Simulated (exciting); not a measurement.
Input of the run:

```xml
<input>
  <title>SnTe</title>
  <structure speciespath="./" tshift="false">
    <crystal scale="1">
      <basevect>0.000000000000 5.954243559777 5.954243559777</basevect>
      <basevect>5.954243559777 0.000000000000 5.954243559777</basevect>
      <basevect>5.954243559777 5.954243559777 0.000000000000</basevect>
    </crystal>
    <species speciesfile="Te.xml" rmt="2.3">
      <atom coord="0.500000000000 0.500000000000 0.500000000000"/>
    </species>
    <species speciesfile="Sn.xml" rmt="2.3">
      <atom coord="0.000000000000 0.000000000000 0.000000000000"/>
    </species>
  </structure>
  <groundstate do="fromscratch" ngridk="5 5 5" rgkmax="9" gmaxvr="14" lmaxapw="10" lmaxmat="10" lmaxvr="8" xctype="LDA_PW" stype="Fermi Dirac" swidth="0.00183747" nempty="20" ValenceRelativity="iora*" epsengy="1e-05" epspot="1e-05" maxscl="60" outputlevel="normal">
    <spin spinorb="true"/>
  </groundstate>
  <properties>
    <bandstructure>
      <plot1d>
        <path steps="80">
          <point coord="0 0 0" label="G"/>
          <point coord="0.5 0 0.5" label="X"/>
          <point coord="0.5 0.25 0.75" label="W"/>
          <point coord="0.375 0.375 0.75" label="K"/>
          <point coord="0 0 0" label="G"/>
          <point coord="0.5 0.5 0.5" label="L"/>
          <point coord="0.625 0.25 0.625" label="U"/>
          <point coord="0.5 0.25 0.75" label="W"/>
          <point coord="0.5 0.5 0.5" label="L"/>
          <point coord="0.375 0.375 0.75" label="K" breakafter="true"/>
          <point coord="0.625 0.25 0.625" label="U"/>
          <point coord="0.5 0 0.5" label="X"/>
        </path>
      </plot1d>
    </bandstructure>
    <dos nwdos="300" winddos="-0.6 0.5" inttype="tetra" ngrdos="100" nsmdos="1"/>
  </properties>
</input>
```

System: rocksalt SnTe, space group Fm-3m, 2 atoms in the primitive cell.

Method: LDA, all-electron LAPW+lo, shipped species files, valence relativity iora*, spin-orbit coupling, no magnetisation, 5×5×5 k mesh, Fermi-Dirac smearing of 0.05 eV (exciting sodium).

What will the band structure look like? The path is Γ–X–W–K–Γ–L–U–W–L–K|U–X.

A semiconductor. The gap along this path is 0.24 eV and direct: both edges lie at L. The top valence band spans 3.3 eV and the lowest conduction band 2.9 eV. The direct gaps are 5.45 eV at K, 5.71 eV at X and 0.24 eV at L.

With spin-orbit coupling, semilocal functionals often invert the band edges at L; the gap is given by its size, and a larger one can be an inverted one. LDA, GGA and most meta-GGA functionals understate gaps.

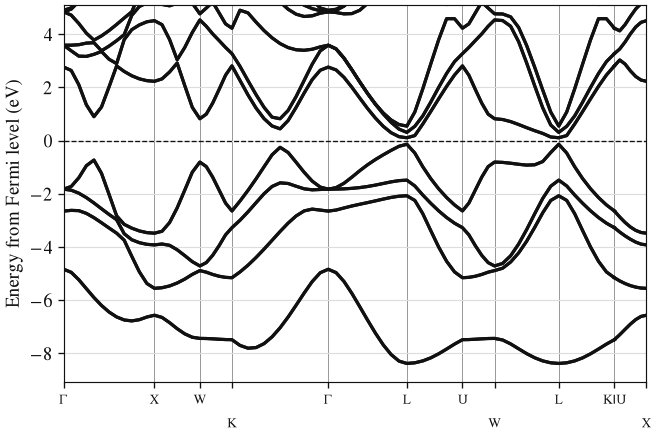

Band structure. Energies are counted from the Fermi level.

Time and hardware: the LDA band structure with spin-orbit coupling behind this (2 atoms in its input) took 2.9 min (wall time) on one thread of Arm Neoverse V1. Launch command: `OMP_NUM_THREADS=1 exciting_smp`. The host was shared, so the time is rough.
